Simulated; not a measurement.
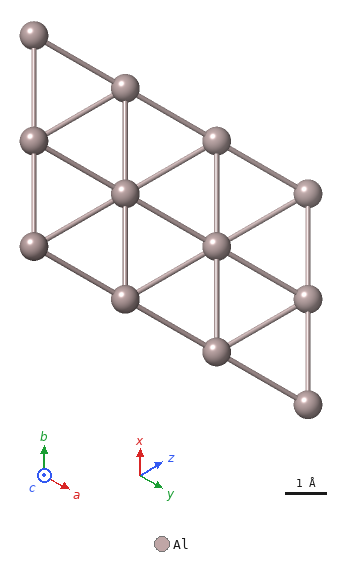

Energy scan for a crystal of Al (Im-3m), in which the cell is strained equally along x and y and separately along z, with the atoms kept at their fractional coordinates. x, y and z are the Cartesian axes of the input. The picture shows the reference cell. A ball-and-stick model of the cell of the calculation, repeated 3 × 2 × 3 with one cell outlined, seen along the c axis.

Level of theory: DFT PBEsol, scalar-relativistic, plane waves, PAW. (plane-wave cutoff 420 eV; k-point mesh 20 × 20 × 20; occupations gaussian; smearing width 0.15 eV; no spin polarisation). Energies (free energies at the smearing named) are counted from the cell as listed in its source, which wasn't relaxed.

```xyz
1
Lattice="-1.5912 1.5912 1.5912 1.5912 -1.5912 1.5912 1.5912 1.5912 -1.5912" Properties=species:S:1:pos:R:3 pbc="T T T"
Al    0.0000    0.0000    0.0000
```

### Predict the energy profile on a grid with rows −0.050, −0.025, 0.000, 0.025, 0.050 and columns −0.050, −0.025, 0.000, 0.025, 0.050 (strain along x and y; strain along z).

Rows: strain along x and y; columns: strain along z; values in meV/atom.

```
        −0.050  −0.025  0.000  0.025  0.050
−0.050   141.4    99.5   63.7   33.0    7.3
−0.025    66.5    41.5   20.7    4.4   −8.6
 0.000    18.4     7.1    0.0   −4.0   −5.1
 0.025    −6.4    −6.4   −2.2    4.4   13.6
 0.050   −12.3    −2.1   11.5   27.3   44.5
```

In pairs of (strain along x and y; strain along z): the lowest computed point lies at (0.050, −0.050) (−12.3 meV/atom), the highest at (−0.050, −0.050) (141.4 meV/atom). It lies on the edge of the grid, so the true minimum may be outside the range scanned. The pressure runs from −6.6 GPa at (0.050, 0.050) to 19.6 GPa at (−0.050, −0.050).

As a map, interpolated between the computed points (dots):

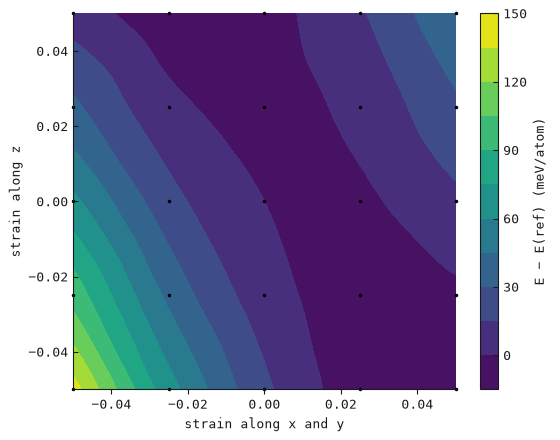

Run times: 25 of the runs behind this (PBEsol single point) needed 2 to 11 s of wall time each (median 7.7 s), on one thread of Intel Xeon at 2.5 GHz (Skylake/Cascade Lake) or Intel Xeon at 2.7 GHz. Launch command: `dft run input.yaml --threads 1 --pin off --max-ram 2560MiB --backend cpu --events-out ev --progress --plain --runs-dir out`. The hosts were shared with other jobs. The program was a development build.
